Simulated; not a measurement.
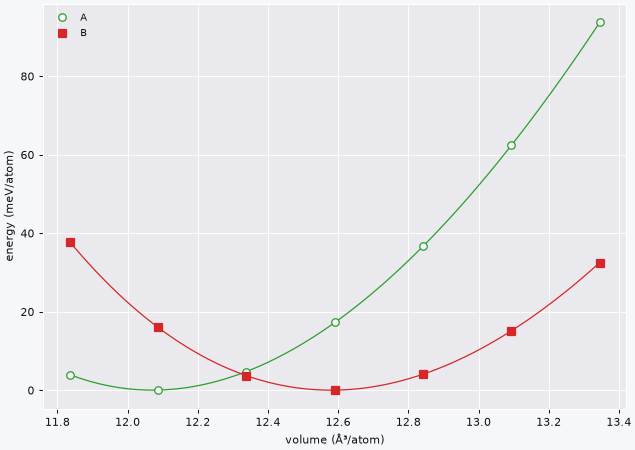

The figure compares two calculations of the energy against volume, each curve from its own zero. The first is for Zr₂CN, space group R-3m (No. 166).

The cell holds 4 atoms.

How it was computed, with an electronic-structure code: all-electron LAPW DFT, no spin polarisation; energies at scaled volumes of the given cell, shape and fractions fixed, counted from the fit's minimum, third-order Birch-Murnaghan fit. Level: LDA.

| setting | value |
| --- | --- |
| k mesh | 9×9×9 |
| occupations | Fermi–Dirac |
| smearing width | 0.05 eV |
| potentials | all electron LAPW, scalar relativistic |
| program settings | basis error eV/atom 0.002 |

In the second, the level changes from LDA to r2SCAN.

**Which of A and B is the second calculation, and what did the change do?**

B. The equilibrium volume rises from 12.07 to 12.58 Å³/atom (+4.2 %) and the bulk modulus falls from 266 to 247 GPa (−7.1 %).

For both, limits of the calculation: the atomic fractions, and in a volume scan the shape, are frozen while scaling, which makes layered, chain and framework solids too stiff.

V0 and the bulk modulus come from third-order Birch–Murnaghan fits.

Wall-clock times with 4 atoms in the input: LDA equation of state, 3.6 min; r2SCAN equation of state, 4.1 min. They ran on 2 threads of Arm Neoverse V1. The times give a sense of scale, and aren't a controlled comparison. The hosts were shared with other jobs. The program was a development build.
